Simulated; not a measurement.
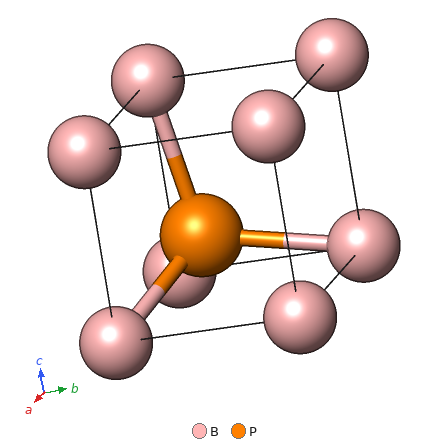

System: substitution (removed P, added B) in BP. The picture shows the cell.

Structure:
```yaml
crystal:
  lattice:
    - [0.00000, 2.27410, 2.27410]
    - [2.27410, 0.00000, 2.27410]
    - [2.27410, 2.27410, 0.00000]
  atoms:
    - { symbol: B, position: [0.00000, 0.00000, 0.00000] }
    - { symbol: P, position: [0.25000, 0.25000, 0.25000] }
```

Method: charge states of a point defect in a periodic supercell, each relaxed, energies over the elements' standard states with the Fermi level at the host's valence band top, point-charge and potential alignment terms added, no band filling term, levels over that top; plane waves with PAW datasets; energies extrapolated to zero smearing. Level: PBE, allowed.

```
                   setting                                                  value
   host atoms in supercell                                                     32
               wave cutoff                                                 420 eV
                    k mesh                                                  2×2×2
               occupations                                               Gaussian
            smearing width                                                0.01 eV
                   k shift                           (0.5, 0.5, 0.5) (mesh steps)
        start displacement                                                    0 Å
               defect kind                                           substitution
           removed element                                                      P
             added element                                                      B
              defect place  (0.25, 0.25, 0.25) (fraction of the host cell vector)
                  host gap                                               1.249 eV
static dielectric xx yy zz                                     (9.26, 9.26, 9.26)
```

What does the calculation give for the formation energy of each charge state against the Fermi level?

The stable charge changes at 0.52 eV (−1/−2) above the valence band top. Of the charges run, the lowest is −1 at the valence band top, −2 at mid-gap and −2 at the conduction band bottom, 1.25 eV higher. With the Fermi level at mid-gap the formation energy is 3.1 eV against the elements' standard states.

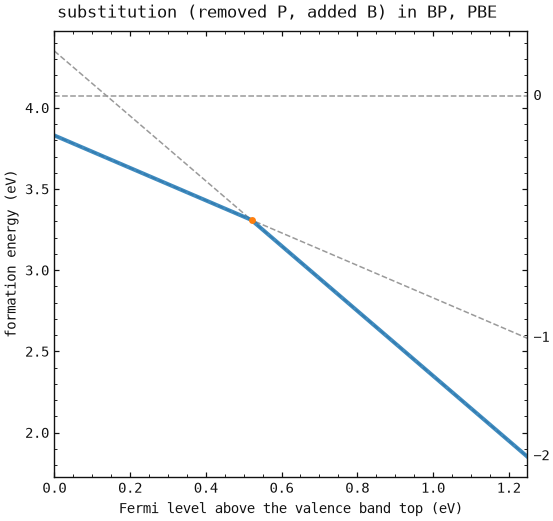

The thick line follows the lowest charge state; the axis spans the host's computed gap.

Caveats: charged cell in a neutralising background; coarse k mesh; fractional moment from partly filled bands; narrow smearing for a metal; potential alignment in doubt; small supercell; symmetry that the supercell leaves at the site kept.

Wall time of the runs with 32 atoms in the input: PBE single point, 1.7 s on 4 threads of Arm Neoverse V2; PBE relaxation (3 runs), 9.8 to 27 s each on 4 threads of Arm Neoverse V1. Launch command: `dft run input.yaml --threads 4 --pin off --max-ram 6144MiB --backend cpu --events-out ev --progress --plain --runs-dir out`. The times give a sense of scale, and aren't a controlled comparison. The machines were shared, and the program was a development build.
